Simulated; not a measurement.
# Band-structure calculation, with input and output: Hf2Si

Hf2Si (I4/mcm, 6 atoms in the cell), computed with DFT LDA, scalar-relativistic, plane waves, PAW, no spin polarisation.

The structure derives from a Materials Project entry. Figures and captions count atoms from 1; the log counts them from 0 in places.

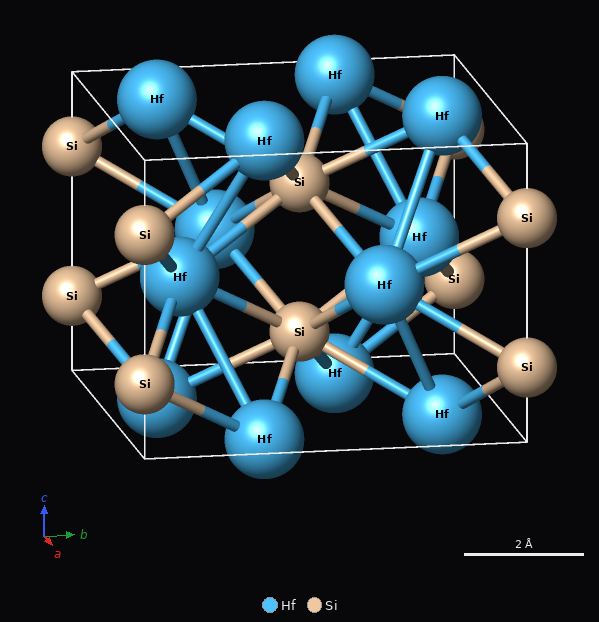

Fig. 1: The structure (ball-and-stick view of the cell 2 times as large as that of the calculation, set on its symmetry axes, seen slightly off an axis).

### The input
```yaml
crystal:
  lattice:
    - [-3.2918787595, 3.2918787595, 2.5965750962]
    - [3.2918787595, -3.2918787595, 2.5965750962]
    - [3.2918787595, 3.2918787595, -2.5965750962]
  atoms:
    - { symbol: Hf, position: [0.843102642, 0.656897358, 0.5] }
    - { symbol: Hf, position: [0.343102642, 0.843102642, 0.1862052839] }
    - { symbol: Hf, position: [0.156897358, 0.343102642, 0.5] }
    - { symbol: Hf, position: [0.656897358, 0.156897358, 0.8137947161] }
    - { symbol: Si, position: [0.75, 0.75, 0.0] }
    - { symbol: Si, position: [0.25, 0.25, 0.0] }
basis:
  ecutwfc: 420
kpoints:
  mp_grid: { grid: [10, 10, 10] }
  band_path:
    path:
      - [[0.0, 0.0, 0.0], [0.0, 0.0, 0.5], [-0.5, 0.5, 0.5], [0.0, 0.0, 0.0], [0.40554431, 0.40554431, -0.40554431]]
      - [[-0.40554431, 0.59445569, 0.40554431], [-0.5, 0.5, 0.5]]
      - [[0.0, 0.0, 0.5], [0.25, 0.25, 0.25], [0.0, 0.5, 0.0], [0.0, 0.0, 0.0]]
    npoints: 14
hamiltonian:
  xc: lda
scf:
  occupations: { method: gaussian, width: 0.1 }
  n_extra_bands: 15
output:
  forces: true
  stress: true
  eigenvalues: true
  populations: true
  dos: { projected: true, de: 0.02, nscf_kmesh: { grid: [15, 15, 15] } }
  bader: true
  write_density: true
  write_potential: true
  elf: true
  volumetric_format: npy
```

Run on 1 thread of AMD EPYC (Zen 3), 32 GiB of memory available, shared host.

Launch command:
```bash
dft run input.yaml --threads 1 --pin off --max-ram 2560MiB --backend cpu --events-out ev --progress --plain --runs-dir out
```

### Log
```
scf.n_extra_bands = 15 over 56 filled bands (N_el = 112.0): the run solves 71 bands
Engine: dft, x86_64-unknown-linux-gnu
Pseudopotentials: kind: paw
Pseudopotential: Hf, paw, valence charge 26, recommended cutoff 420 eV (normal), Hf.paw
Pseudopotential: Si, paw, valence charge 4, recommended cutoff 420 eV (normal), Si.paw
Functional definition: SPW92
  exchange = slater_x
  correlation = pw_c
Crystal: 6 atoms, lattice volume = 112.551 Å³
Basis set: ecut = 420 eV, 2161 PW (Γ)
Bands: 71, of which v1, the nominal top of the filled ones, is band 56 counted from 1 (55 counted from 0)
Symmetry: 16 space group operations
Space group: I4/mcm (ITA 140), of the structure as read, at distance tolerance 4.8e-5 Å
k-points: 102 of 1000
Non-local potential: Hf, projectors of the file, l = 0: 3, l = 1: 2, l = 2: 2, l = 3: 3
Non-local potential: Si, projectors of the file, l = 0: 2, l = 1: 2, l = 2: 2
PAW form: soft (Blöchl's): semilocal exchange-correlation on the pseudo side does not see the compensation charge
PAW frozen core: Hf, regenerated for the run's functional, and the local potential with it (the file was generated under x = pbe(κ = 0.804, μ = 0.2195149727645171), c = pbe(β = 0.06672455060314922))
PAW frozen core: Si, regenerated for the run's functional, and the local potential with it (the file was generated under x = pbe(κ = 0.804, μ = 0.2195149727645171), c = pbe(β = 0.06672455060314922))
PAW one-centre angular grid: Hf, 590 points (default); XC on 64 Gauss nodes
PAW one-centre angular grid: Si, 110 points (default); XC on 64 Gauss nodes
Initial density: superposition of atomic densities (neutral atoms: chi_scale 0, normalization atom), corrected by the library's trained network
Initial wavefunctions: pseudopotential atomic-orbital guess
Functional: x = slater, c = lda
SCF iter   1: F=—  HF=-63129.315903 eV  |F-HF|=—  |Δ(HF+E_count)|=         —  Δρ=5.84e-3  dr2=2.95e-2  ethr=1.77e-3  ⟨swp⟩=5.2  Hψ=24211  notcnv=0  defer=97
preconditioner: auto → Kerker (q_TF=auto, 2.726 Å⁻¹)  [metal: Δε(μ)=0.008 eV  Ē_g=17.506 eV  σ=0.100 eV  W_gap=0.04  n_scr=38 (ndim 8)  ℏωp=35.7 eV  f_vac=0.000  D(μ)=2.43/eV (n_scr^D=16)]
SCF iter   2: F=—  HF=-63129.312063 eV  |F-HF|=—  |Δ(HF+E_count)|=   3.84e-3  Δρ=3.52e-3  dr2=1.31e-2  ethr=2.63e-5  ⟨swp⟩=3.0  Hψ=11896  notcnv=0  defer=143
SCF iter   3: F=—  HF=-63129.310761 eV  |F-HF|=—  |Δ(HF+E_count)|=   1.30e-3  Δρ=1.11e-3  dr2=1.60e-3  ethr=1.17e-5  ⟨swp⟩=2.0  Hψ=10419  notcnv=0  defer=143
SCF iter   4: F=—  HF=-63129.309184 eV  |F-HF|=—  |Δ(HF+E_count)|=   1.58e-3  Δρ=4.49e-4  dr2=1.79e-4  ethr=1.43e-6  ⟨swp⟩=2.0  Hψ=12087  notcnv=0  defer=143
SCF iter   5: F=—  HF=-63129.309106 eV  |F-HF|=—  |Δ(HF+E_count)|=   7.80e-5  Δρ=8.44e-5  dr2=1.24e-5  ethr=1.60e-7  ⟨swp⟩=2.0  Hψ=11620  notcnv=0  defer=143
SCF iter   6: F=—  HF=-63129.309101 eV  |F-HF|=—  |Δ(HF+E_count)|=   5.04e-6  Δρ=2.88e-5  dr2=1.00e-6  ethr=1.10e-8  ⟨swp⟩=2.1  Hψ=12027  notcnv=0  defer=143
SCF iter   7: F=-63129.309100 eV  HF=-63129.309100 eV  |F-HF|=3.76e-8  |Δ(HF+E_count)|=   3.26e-7  Δρ=5.87e-6  dr2=6.33e-8  ethr=8.93e-11  ⟨swp⟩=13.6  Hψ=59878  notcnv=0
SCF 1 converged in 7 iterations: F = -63129.309100 eV  dr2 = 6.33e-8
  greatest PAW one-centre occupation: 0.998 electrons in one spin orbital (limit 2), on the Hf atom at site 3 (counted from 0), in its partial waves of l = 3
NSCF: frozen V_eff on 115 k-points
NSCF: frozen V_eff on 288 k-points
SCF converged after 7 iterations
Free energy (F): -63129.309100 eV
Harris-Foulkes:  -63129.309100 eV  (|F-HF|=3.76e-8)
Internal energy: -63129.297049 eV  (E = F + TS)
E sigma→0 (E₀):  -63129.303075 eV
Entropy (-TS):   -0.012051 eV (-2.009 meV/atom)
Fermi energy:    17.743237 eV
--- Per-component energies (eV) ---
  E_band       = 61.286554
  E_kinetic    = 1779.620722
  E_local      = -22326.820906  (includes V_loc(G=0)·N_el)
  E_nonlocal   = -4878.789629
  E_hartree    = 10497.224054
  E_xc         = -1301.845884
  E_vxc        = -1163.353417  (∫ρ·V_xc dr)
  E_paw        = -27713.436518  (= ΣΔE_a)
  E_vpaw       = 5656.168209  (= ΣTr[D̂ρ^β])
  E_aug_tail   = 0.000005  (compensation charges beyond the density's cutoff)
  E_ewald      = -19195.246526
  E_core_change = 9.997632  (= ΣΔE_core)
  E_smearing   = -0.012051  (= −TS)
  E_closure    = 0.000000  (closes the sum)
  Σ components = -63129.309100   (vs F -63129.309100, Δ=0.00e0)
--- Forces (eV/Å), atoms counted from 1 ---
  atom   1  Hf    -0.01346104     0.01346104     0.00000000
  atom   2  Hf     0.01346104     0.01346104     0.00000000
  atom   3  Hf     0.01346104    -0.01346104     0.00000000
  atom   4  Hf    -0.01346104    -0.01346104     0.00000000
  atom   5  Si     0.00000000    -0.00000000     0.00000000
  atom   6  Si    -0.00000000     0.00000000     0.00000000
  max |Σ_I F_I| component: 2.08e-17 eV/Å
--- Stress (GPa, compression-positive) ---
       -8.344671      -0.000000      -0.000000
       -0.000000      -8.344671      -0.000000
        0.000000       0.000000      -7.888461
  P = ⅓ Tr σ = -8.1926 GPa (-81.926 kbar)
--- Band table (eV; the first three rows and the last of 102) ---
  k-point 0: bands = ["-43.6846", "-43.6527", "-43.6157", "-43.6157", "-12.5785", "-12.5695", "-12.4701", "-12.4701", "-12.4424", "-12.4424", "-12.3496", "-12.3256", "-12.3067", "-12.0201", "-11.9983", "-11.9983", "6.2679", "6.2967", "6.3000", "6.3009", "6.3017", "6.3079", "6.3079", "6.3103", "6.3104", "6.3104", "6.3153", "6.3153", "6.3203", "6.3206", "6.3235", "6.3286", "6.3301", "6.3308", "6.3308", "6.3329", "6.3350", "6.3385", "6.3385", "6.3464", "6.3630", "6.3630", "6.3662", "6.3662", "7.2512", "11.7416", "13.8547", "14.1442", "14.5789", "14.5789", "16.3867", "16.3867", "16.5130", "16.5130", "16.7789", "16.8632", "19.6889", "19.7339", "19.7425", "20.1760", "20.1760", "20.2861", "20.2861", "21.0770", "21.8323", "22.6900", "23.2380", "23.4375", "24.3173", "24.4724", "24.4724"]
  k-point 1: bands = ["-43.6835", "-43.6525", "-43.6170", "-43.6157", "-12.5760", "-12.5737", "-12.4698", "-12.4605", "-12.4570", "-12.4426", "-12.3460", "-12.3291", "-12.2852", "-12.0233", "-12.0113", "-11.9986", "6.2707", "6.2971", "6.2999", "6.3000", "6.3019", "6.3059", "6.3081", "6.3088", "6.3126", "6.3135", "6.3138", "6.3154", "6.3202", "6.3205", "6.3225", "6.3286", "6.3301", "6.3319", "6.3326", "6.3331", "6.3349", "6.3380", "6.3380", "6.3466", "6.3618", "6.3630", "6.3651", "6.3663", "7.3149", "11.7813", "13.6846", "13.7254", "14.7162", "14.9746", "16.3103", "16.3217", "16.4041", "16.5243", "16.8130", "16.9248", "19.3659", "19.7076", "19.7607", "19.9416", "20.0658", "20.2986", "20.8648", "21.3232", "22.0680", "22.6305", "23.2399", "23.4322", "24.0818", "24.1773", "24.4284"]
  k-point 2: bands = ["-43.6806", "-43.6517", "-43.6207", "-43.6157", "-12.5863", "-12.5583", "-12.4945", "-12.4674", "-12.4430", "-12.4314", "-12.3502", "-12.3262", "-12.2405", "-12.0461", "-12.0332", "-11.9994", "6.2773", "6.2953", "6.2996", "6.3008", "6.3019", "6.3031", "6.3079", "6.3108", "6.3112", "6.3158", "6.3160", "6.3169", "6.3198", "6.3203", "6.3213", "6.3273", "6.3285", "6.3327", "6.3352", "6.3359", "6.3365", "6.3369", "6.3372", "6.3466", "6.3585", "6.3621", "6.3630", "6.3666", "7.4944", "11.8911", "13.0531", "13.4962", "14.9620", "15.2447", "16.1413", "16.3111", "16.4593", "16.5262", "16.7533", "16.8998", "19.1186", "19.5674", "19.6449", "19.7799", "19.8817", "20.5629", "21.6670", "21.7379", "22.4105", "22.5148", "23.0689", "23.4005", "23.6943", "23.8832", "24.1380"]
  k-point 101: bands = ["-43.6497", "-43.6407", "-43.6407", "-43.6379", "-12.6620", "-12.5794", "-12.5457", "-12.3938", "-12.3938", "-12.3400", "-12.3200", "-12.2626", "-12.1342", "-12.1342", "-12.1130", "-12.1130", "6.2860", "6.2986", "6.3018", "6.3018", "6.3037", "6.3037", "6.3042", "6.3093", "6.3146", "6.3195", "6.3222", "6.3222", "6.3252", "6.3252", "6.3300", "6.3318", "6.3318", "6.3319", "6.3369", "6.3372", "6.3372", "6.3391", "6.3406", "6.3443", "6.3443", "6.3446", "6.3500", "6.3565", "8.7264", "12.2065", "12.7820", "12.7820", "12.8143", "15.3800", "15.7567", "15.7567", "16.8571", "17.3123", "17.7421", "18.0545", "18.0982", "18.0982", "19.0458", "19.1237", "19.4471", "19.4471", "22.1414", "22.1448", "22.6337", "22.6337", "22.7011", "22.7011", "23.1909", "23.6834", "23.8685"]
--- Löwdin populations: 6 sites ---
  site symbol       q [e]
     0     Hf     25.8029
     1     Hf     25.8029
     2     Hf     25.8029
     3     Hf     25.8029
     4     Si      4.2216
     5     Si      4.2216
  spilling = 0.003082 (of n_electrons = 112.000000)
--- Bader charges: 6 sites ---
  site symbol  charge [e]  shift [e]
     0     Hf      0.6849     0.0000
     1     Hf      0.6849     0.0000
     2     Hf      0.6849     0.0000
     3     Hf      0.6849     0.0000
     4     Si     -1.3698     0.0000
     5     Si     -1.3699     0.0000
  estimated error of the sums over rays = 5.3e-4 e
```

### File bader_charges.tsv
```
# site	symbol	x_ang	y_ang	z_ang	partial_charge_e	electrons	volume_ang3	relative_density_drop	shared_charge_e	partial_wave_shift_e
# quadrature_error_electrons = 5.3e-4
0	Hf	1.0330	2.2589	2.5966	0.68493	71.31507	18.35	-	0.68493	0.00002
1	Hf	2.2589	-1.0330	2.5966	0.68492	71.31508	18.35	-	0.68492	0.00002
2	Hf	2.2589	1.0330	0.0000	0.68494	71.31506	18.35	-	0.68494	0.00002
3	Hf	1.0330	4.3249	0.0000	0.68492	71.31508	18.35	-	0.68492	0.00002
4	Si	0.0000	0.0000	3.8949	-1.36981	15.36981	19.58	-	-1.36981	0.00004
5	Si	0.0000	0.0000	1.2983	-1.36990	15.36990	19.58	-	-1.36990	0.00004
```

### File populations.tsv
```
# site	symbol	l	j	q
# orbitals = lowdin
# n_electrons = 112.000000
# spilling = 0.003082
0	Hf	0_5S	-	1.956933
0	Hf	0_6S	-	0.673757
0	Hf	1_5P	-	5.982664
0	Hf	2_5D	-	3.195345
0	Hf	3_4F	-	13.994178
1	Hf	0_5S	-	1.956933
1	Hf	0_6S	-	0.673757
1	Hf	1_5P	-	5.982664
1	Hf	2_5D	-	3.195345
1	Hf	3_4F	-	13.994178
2	Hf	0_5S	-	1.956933
2	Hf	0_6S	-	0.673757
2	Hf	1_5P	-	5.982664
2	Hf	2_5D	-	3.195345
2	Hf	3_4F	-	13.994178
3	Hf	0_5S	-	1.956933
3	Hf	0_6S	-	0.673757
3	Hf	1_5P	-	5.982664
3	Hf	2_5D	-	3.195345
3	Hf	3_4F	-	13.994178
4	Si	0_3S	-	1.190153
4	Si	1_3P	-	3.031497
5	Si	0_3S	-	1.190153
5	Si	1_3P	-	3.031497
```

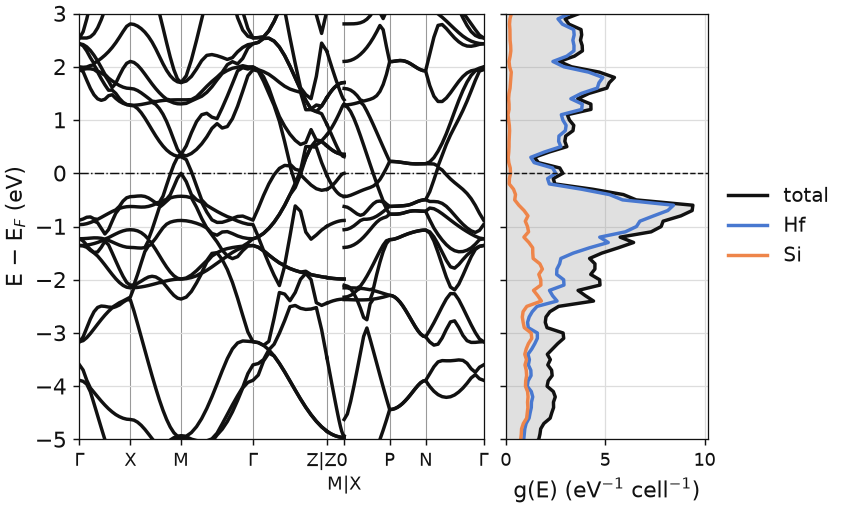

Fig. 2: Band structure along Γ–X–M–Γ–Z|Z0–M|X–P–N–Γ and density of states (projected on Löwdin-orthogonalised atomic shells), with energies from the Fermi level. Bands cross the Fermi level: a metal at this level of theory.

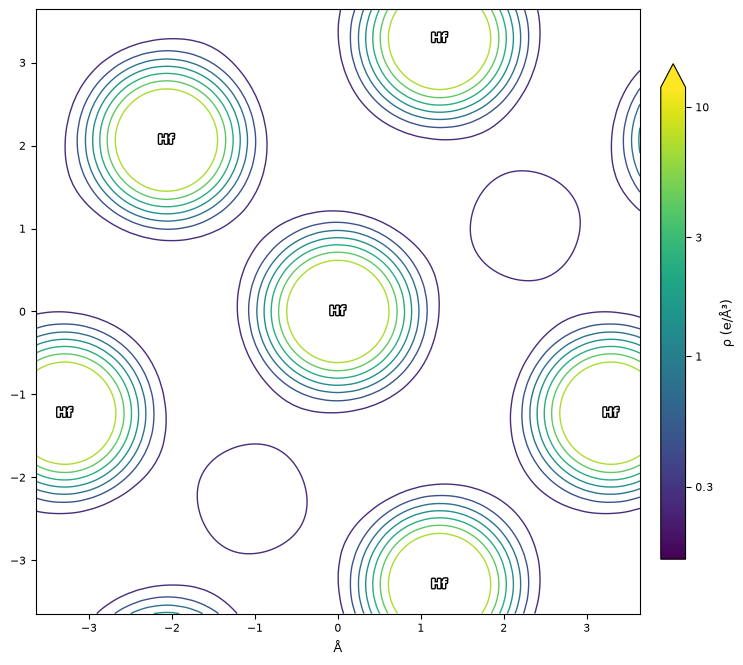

Fig. 3: Valence electron density on the (001) plane of the conventional cell. Atoms in the plane: Hf. Hf–Hf (2.92 Å): ρ at the midpoint is about 0.22 e/Å³. Away from the nuclei the density in this plane falls to 0.15 e/Å³ at its lowest. The plotted fields are those of the smooth pseudo-waves, so they aren't physical inside the PAW spheres.

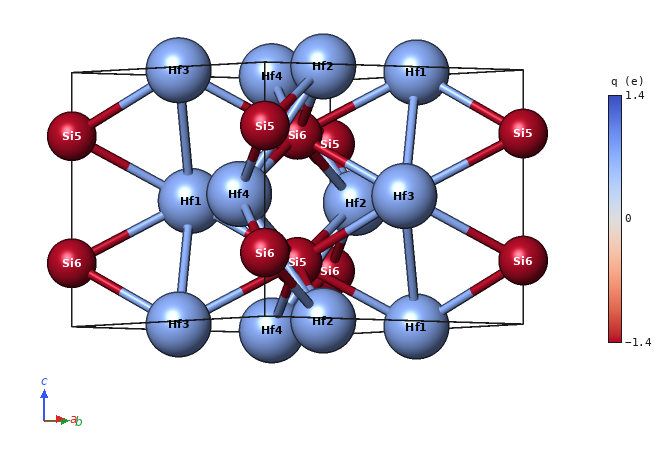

Fig. 4: Bader charges, as the colour of each atom (ball-and-stick view of the cell 2 times as large as that of the calculation, set on its symmetry axes, seen at an oblique angle; atoms are numbered from 1 in the order of the input). By element: Hf +0.68 and Si −1.37 e.

### Key numbers

| quantity | value |
| --- | --- |
| outcome | converged |
| space group (tolerance 0.01 Å) | I4/mcm (140) |
| electrons treated | 112 |
| free energy | −63129.3091 eV |
| Fermi energy | 17.743 eV |
| gap on the k-point mesh | none (metallic) |
| pressure | −8.19 GPa |
| largest force (length of the vector) | 0.019 eV/Å |
| wall time | 2.4 min |
| peak memory | 1.4 GiB |

Spin–orbit coupling is left out, which matters for Hf. The cell is under a tension of 8.2 GPa at this level, so it is not at its volume of zero pressure.
